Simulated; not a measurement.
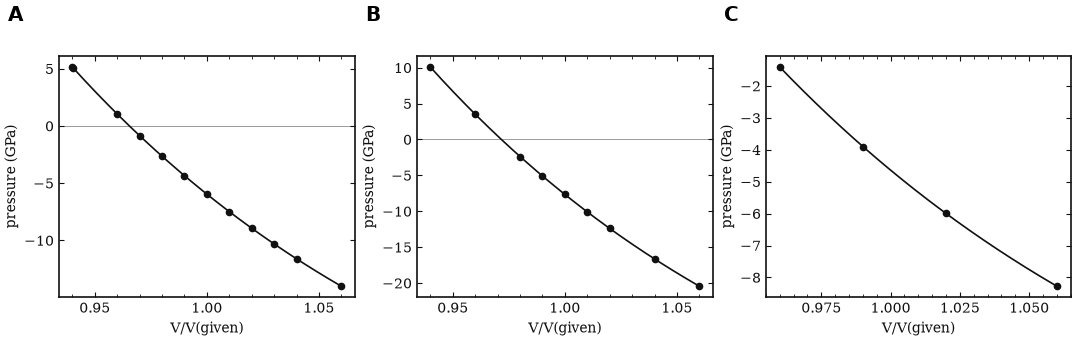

Each panel shows the pressure against V/V(given) for one of these solids: YN, Fm-3m (No. 225), 14.5 Å³/atom; YSe, Fm-3m (No. 225), 23.8 Å³/atom; ZrN, Fm-3m (No. 225), 11.9 Å³/atom.

How it was computed, with an electronic-structure code: periodic Kohn-Sham DFT of a crystal at fixed atoms, scaled to the stated factor times the given cell; pressure positive in compression, energy less spherical unpolarised free atoms. Level: LDA.

### Which panel belongs to which solid?

A is YN (pressure from −14.0 GPa to 5.1 GPa); B is ZrN (pressure from −20.4 GPa to 10.1 GPa); C is YSe (pressure from −8.276 GPa to −1.408 GPa).

For YN, limits of the calculation: PAW files made with PBE; small gap, it may come from the mesh.

For YSe, limits of the calculation: PAW files made with PBE; the volumes run don't bracket the minimum of the energy, so any equilibrium value is extrapolated.

Cost: 25 timed runs behind this (inputs of 2 atoms) needed 1.2 to 11 s of wall time each (median 3.3 s), on one thread of various Intel Xeon processors. The hosts were shared, so the times are rough. The program was a development build.
